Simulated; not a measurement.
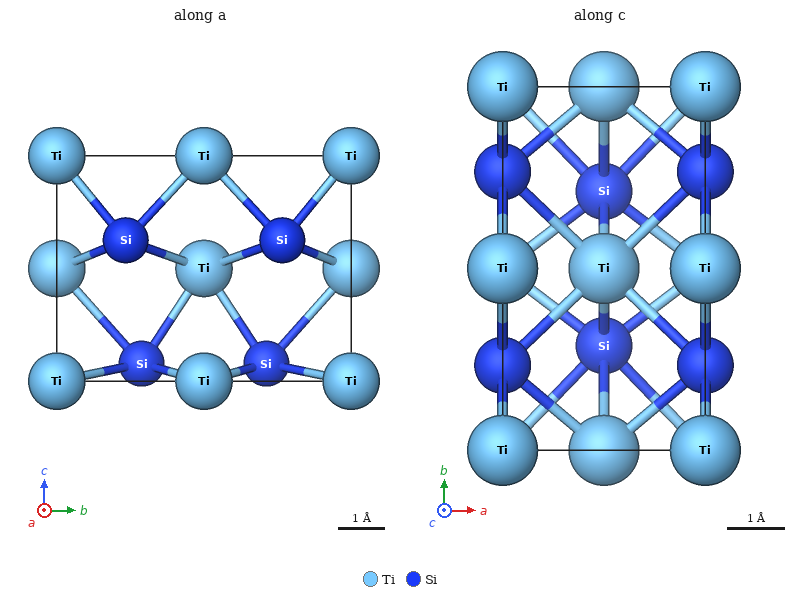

This ball-and-stick model is shown along the a axis and along the c axis. The lines enclose the simulation cell; boundary atoms appear with their images.

Here is the input:
```yaml
crystal:
  lattice:
    - [3.618, 0.0, 0.0]
    - [0.0, 6.492, 0.0]
    - [0.0, 0.0, 4.973]
  atoms:
    - { symbol: Ti, position: [0.0, 0.5, 0.0] }
    - { symbol: Ti, position: [0.5, 0.5, 0.5] }
    - { symbol: Ti, position: [0.5, 0.0, 0.5] }
    - { symbol: Ti, position: [0.0, 0.0, 0.0] }
    - { symbol: Si, position: [0.0, 0.766, 0.625] }
    - { symbol: Si, position: [0.0, 0.234, 0.625] }
    - { symbol: Si, position: [0.5, 0.288, 0.078] }
    - { symbol: Si, position: [0.5, 0.712, 0.078] }
basis:
  ecutwfc: 420
kpoints:
  mp_grid: { grid: [10, 6, 8] }
hamiltonian:
  xc: pbesol
scf:
  occupations: { method: gaussian, width: 0.1 }
output:
  forces: true
  stress: true
  eigenvalues: true
  populations: true
```
Run as:
```sh
dft run input.yaml --threads 2 --pin off --max-ram 5120MiB --backend cpu --events-out ev --progress --plain --runs-dir out
```

The calculation used an electronic-structure code, DFT PBEsol, scalar-relativistic, plane waves, PAW, with plane-wave cutoff 420 eV, a 10×6×8 grid in reciprocal space, Gaussian smearing of 0.1 eV, no spin polarisation.

> What does the calculation say: metal or gapped?

No gap: in this calculation bands cross the Fermi level.

> How far is the cell from zero pressure?

The computed pressure is 13.0 GPa (compressed: it would expand). The stress isn't hydrostatic: its largest component is 24.5 GPa in size.

The structure was taken from a structure as deposited in the Crystallography Open Database. Earlier steps of the study may have refined or changed the cell and positions. It went into a calculation with the program.

At this level of theory the cell isn't at rest (compressed, at 13 GPa and forces up to 3.4 eV/Å), so its distances can differ from those at equilibrium, the more so the softer the solid.

Time and hardware: the PBEsol single point behind this (8 atoms in its input) took 15 s of wall time on 2 threads of Intel Xeon 6975P-C (Granite Rapids), with a peak memory of 0.71 GiB. The host was shared, and the program was a development build.
